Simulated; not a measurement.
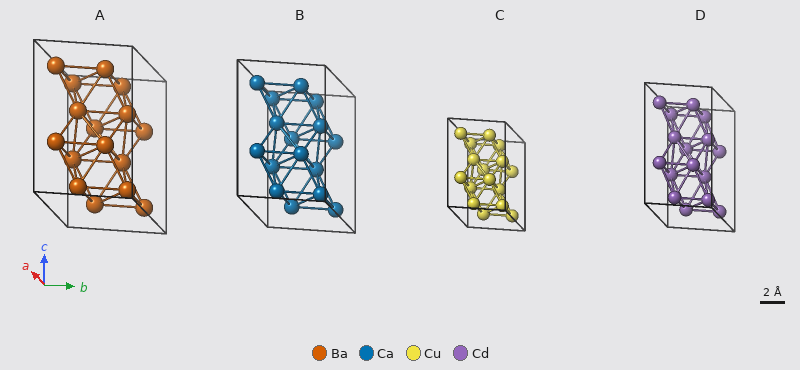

One structure type (space group P6_3/mmc for the parent) with different elements on its sites, each relaxed in cell and atoms to zero pressure (within 0.1 GPa). The picture is a ball-and-stick view of the cell of the calculation, repeated to show the pattern, seen from a free direction.

These are results of DFT PBEsol, scalar-relativistic, plane waves, PAW, not measurements. (plane-wave cutoff 420 eV; occupations gaussian; smearing width 0.1 eV; no spin polarisation) The k-mesh is chosen for each cell (12×12×6, 12×12×8, 18×18×10, 18×18×8).

Give the formulas, and rank the crystals by volume per atom, smallest first.

Answer. C = Cu (11.3 Å³), D = Cd (21.1 Å³), B = Ca (40.7 Å³), A = Ba (57.7 Å³).

Which have a band gap?

Answer. Ba: metallic; Ca: metallic; Cu: metallic; Cd: metallic.

Time and hardware: 4 of the runs behind this (PBEsol cell relaxation; inputs of 2 atoms) took 12 to 55 s of wall time each, on one thread of Arm Neoverse V1. The hosts were shared, so the times are rough. The program was a development build.
